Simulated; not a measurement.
System: CdF₂, space group Fm-3m (No. 225).

The given structure:
```yaml
crystal:
  lattice:
    - [0.00000, 2.69400, 2.69400]
    - [2.69400, 0.00000, 2.69400]
    - [2.69400, 2.69400, 0.00000]
  atoms:
    - { symbol: Cd, position: [0.00000, 0.00000, 0.00000] }
    - { symbol: F, position: [0.25000, 0.25000, 0.25000] }
    - { symbol: F, position: [0.75000, 0.75000, 0.75000] }
```

How it was computed, with an electronic-structure code: all atoms of one element of a crystal moved along a line, all else fixed, by plane-wave density functional theory with PAW datasets, free energies less that of the undisturbed cell, pressure positive in compression; scalar-relativistic. Level: PBE, no spin polarisation.

wave cutoff 420 eV; k mesh 8×8×8; occupations Gaussian; smearing width 0.05 eV; k shift (0, 0, 0) (mesh steps); start as given; moved element Cd; direction (0.5774, 0.5774, 0.5774) (Cartesian unit vector).

The points at displacement −0.225, −0.075, 0.15 and 0.3 follow from computed ones by symmetry.

Describe the result: the energy change, force along the direction (sum over moved atoms) and pressure against displacement. The displacement takes the values −0.3000, −0.2250, −0.1500, −0.0750, 0.0000, 0.0375, 0.0750, 0.1125, 0.1500, 0.1875, 0.2250, 0.2625, 0.3000 Å.

The energy rises on both sides of the starting structure, which is therefore the lowest of these points. The energy change is 0.2949 eV/cell at displacement −0.3000 Å and 0.2949 eV/cell at 0.3000 Å; the lowest computed point is at displacement 0.0000 Å (0.0000 eV/cell), and no other minimum shows. The force along the direction (sum over moved atoms) falls from 2.36 eV/Å at displacement −0.3000 Å to −2.36 eV/Å at 0.3000 Å, and changes sign near 0.000 Å. The pressure goes from 10.897 GPa at displacement −0.3000 Å to 10.897 GPa at 0.3000 Å, not monotonically, with a low of 5.456 GPa at 0.0000 Å.

```json
{"displacement (Å)": "-0.3000", "energy change (eV/cell)": "0.2949", "force along the direction (sum over moved atoms) (eV/Å)": "2.36", "pressure (GPa)": "10.897"}
{"displacement (Å)": "-0.2250", "energy change (eV/cell)": "0.1518", "force along the direction (sum over moved atoms) (eV/Å)": "1.51", "pressure (GPa)": "8.385"}
{"displacement (Å)": "-0.1500", "energy change (eV/cell)": "0.0632", "force along the direction (sum over moved atoms) (eV/Å)": "0.89", "pressure (GPa)": "6.717"}
{"displacement (Å)": "-0.0750", "energy change (eV/cell)": "0.0152", "force along the direction (sum over moved atoms) (eV/Å)": "0.41", "pressure (GPa)": "5.765"}
{"displacement (Å)": "0.0000", "energy change (eV/cell)": "0.0000", "force along the direction (sum over moved atoms) (eV/Å)": "0.00", "pressure (GPa)": "5.456"}
{"displacement (Å)": "0.0375", "energy change (eV/cell)": "0.0038", "force along the direction (sum over moved atoms) (eV/Å)": "-0.20", "pressure (GPa)": "5.533"}
{"displacement (Å)": "0.0750", "energy change (eV/cell)": "0.0152", "force along the direction (sum over moved atoms) (eV/Å)": "-0.41", "pressure (GPa)": "5.765"}
{"displacement (Å)": "0.1125", "energy change (eV/cell)": "0.0347", "force along the direction (sum over moved atoms) (eV/Å)": "-0.64", "pressure (GPa)": "6.157"}
{"displacement (Å)": "0.1500", "energy change (eV/cell)": "0.0632", "force along the direction (sum over moved atoms) (eV/Å)": "-0.89", "pressure (GPa)": "6.717"}
{"displacement (Å)": "0.1875", "energy change (eV/cell)": "0.1017", "force along the direction (sum over moved atoms) (eV/Å)": "-1.17", "pressure (GPa)": "7.455"}
{"displacement (Å)": "0.2250", "energy change (eV/cell)": "0.1518", "force along the direction (sum over moved atoms) (eV/Å)": "-1.51", "pressure (GPa)": "8.385"}
{"displacement (Å)": "0.2625", "energy change (eV/cell)": "0.2154", "force along the direction (sum over moved atoms) (eV/Å)": "-1.90", "pressure (GPa)": "9.526"}
{"displacement (Å)": "0.3000", "energy change (eV/cell)": "0.2949", "force along the direction (sum over moved atoms) (eV/Å)": "-2.36", "pressure (GPa)": "10.897"}
```

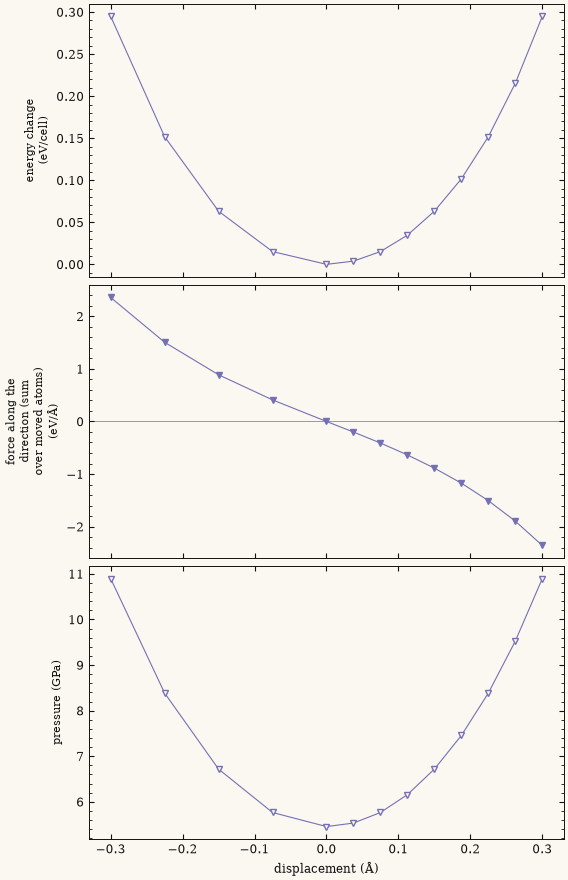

Keep in mind: reference crystal is not relaxed.

Time and hardware: 9 of the runs behind this (PBE single point; inputs of 3 atoms) took 1.8 to 5.8 s of wall time each (median 4.3 s), on one thread of Arm Neoverse V1. Launch command: `dft run input.yaml --threads 1 --pin off --max-ram 2560MiB --backend cpu --events-out ev --progress --plain --runs-dir out`. The hosts were shared with other jobs. The program was a development build.
